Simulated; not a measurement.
System: CoSi₂, space group Fm-3m (No. 225).

The cell holds 3 atoms.

How it was computed, with an electronic-structure code: volume and cell lengths of one structure relaxed by several density functionals; plane waves with PAW datasets, Γ-centred k mesh. All runs: no spin polarisation.

```csv
setting,value
occupations,Gaussian
smearing width,0.1 eV
```

The space group named is that of the starting cell.

Predict the volume by functional. The cases: PBEsol; PBE+D3(BJ); PBE.

PBE+D3(BJ) gives 12.436 Å³/atom, PBEsol 12.494 Å³/atom and PBE 12.831 Å³/atom.

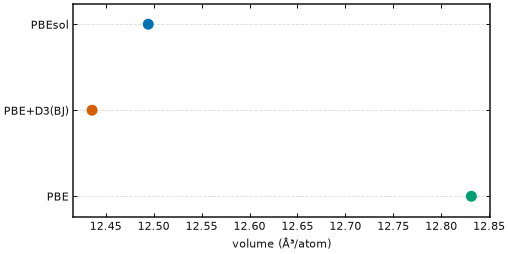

Keep in mind: no spin polarisation, a magnetic state may lie lower.

Run times: 3 of the runs behind this (inputs of 3 atoms) took 14 to 18 s of wall time each, on one thread of Arm Neoverse V2. The hosts were shared, so the times are rough. The program was a development build.
